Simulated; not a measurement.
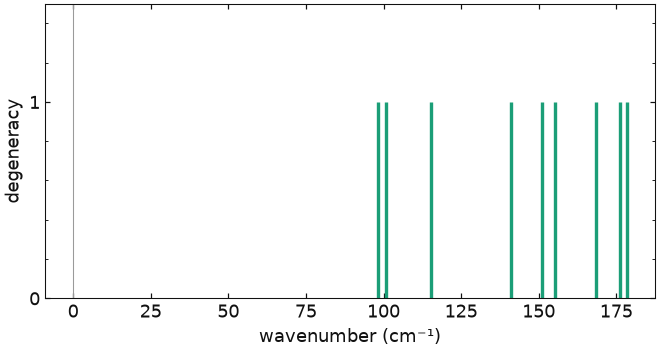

Zone-centre optical phonon frequencies (the three acoustic modes are left out) for IrW, space group Pmma (No. 51).

No frequency is imaginary, so the structure is stable to these displacements (zone-boundary modes weren't tested here). The highest mode lies at 178.4 cm⁻¹. The optical modes lie at 98.1, 100.8, 115.4, 141.1, 150.9, 155.4, 168.6, 176.2, 178.4 cm⁻¹.

Method: harmonic phonon frequencies at the zone centre with atoms at rest in the given cell, without the long-range term of polar modes, the three translations left out, imaginary frequencies are negative; plane waves with PAW datasets, Γ-centred k mesh. Level: PBE, no spin polarisation.

- wave cutoff: 420 eV
- k mesh: 10×16×10
- occupations: Fermi–Dirac
- smearing width: 0.15 eV
- pressure: 0 GPa
- phonon method: linear response

The given structure:
```cif
data_structure
_symmetry_space_group_name_H-M 'P 1'
_symmetry_Int_Tables_number 1
_cell_length_a 4.4828
_cell_length_b 2.7831
_cell_length_c 4.8604
_cell_angle_alpha 90.000
_cell_angle_beta 90.000
_cell_angle_gamma 90.000
_cell_volume 60.64
loop_
_atom_site_label
_atom_site_type_symbol
_atom_site_fract_x
_atom_site_fract_y
_atom_site_fract_z
_atom_site_occupancy
Ir1 Ir 0.25000 0.50000 0.67632 1
Ir2 Ir 0.75000 0.50000 0.32368 1
W1 W 0.25000 0.00000 0.17232 1
W2 W 0.75000 0.00000 0.82768 1
```

Keep in mind: metal sensitive to the k mesh.

Input file:
```
crystal:
  lattice:
    - [4.482770023, 0.0, 0.0]
    - [0.0, 2.7831346489, 0.0]
    - [0.0, 0.0, 4.8603877877]
  atoms:
    - { symbol: Ir, position: [0.25, 0.5, 0.6763173611] }
    - { symbol: Ir, position: [0.75, 0.5, 0.3236826389] }
    - { symbol: W, position: [0.25, 0.0, 0.1723216105] }
    - { symbol: W, position: [0.75, 0.0, 0.8276783895] }
basis:
  ecutwfc: 420
kpoints:
  mp_grid: { grid: [10, 16, 10] }
hamiltonian:
  xc: pbe
scf:
  occupations: { method: fermi_dirac, width: 0.15 }
output:
  eigenvalues: true
phonons:
  method: dfpt
  eigenvectors: true
```

Command:
```bash
dft run input.yaml --threads 1 --pin off --max-ram 2560MiB --backend cpu --events-out ev --progress --plain --runs-dir out
```

Time and hardware: a run of the PBE phonon calculation behind this took 5.7 min (wall time) on one thread of AMD EPYC 9R45 (Zen 5), with a peak memory of 1.8 GiB. The host was shared, so the time is rough. The program was a development build.
